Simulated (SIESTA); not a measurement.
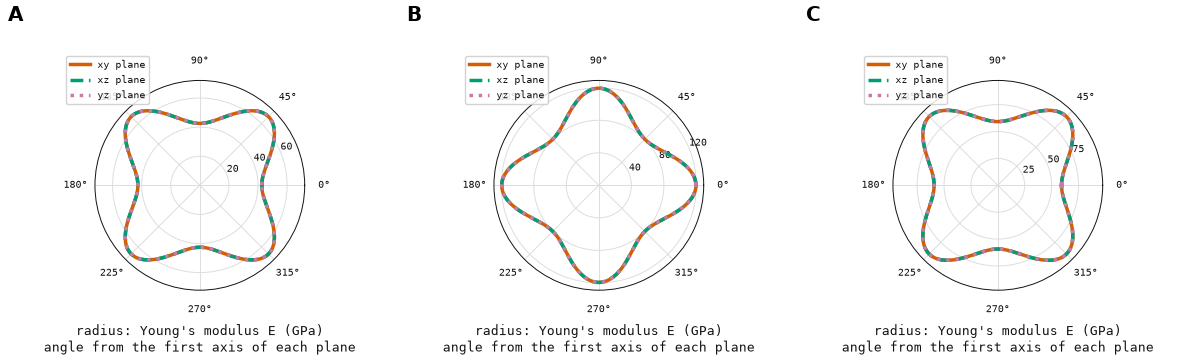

Each panel shows the Young's modulus as a function of direction in the xy, xz and yz planes for one of these solids: CdSe, Fm-3m (No. 225), 22.4 Å³/atom; InAs, F-43m (No. 216), 28.3 Å³/atom; InP, F-43m (No. 216), 25.5 Å³/atom.

Computed with SIESTA 5.4.2: DFT in numerical atomic orbitals with pseudopotentials, no spin polarisation; elastic constants in Voigt order on the axes of the given cell. Level: PBEsol.

Match the panels to the solids.

A is InAs (E along x, y, z: 42.6, 42.6, 42.6 GPa); B is CdSe (E along x, y, z: 119, 119, 119 GPa); C is InP (E along x, y, z: 59.2, 59.2, 59.2 GPa).

For CdSe, limits of the calculation: mulliken charges of long orbitals.

For InAs, limits of the calculation: mulliken charges of long orbitals.

For InP, limits of the calculation: mulliken charges of long orbitals.

Time and hardware: 3 timed runs behind this (PBEsol elastic-constant; inputs of 2 atoms) took 6.3 to 15 min of wall time each, on one thread of various AMD EPYC and Intel Xeon processors. The hosts were shared, so the times are rough.
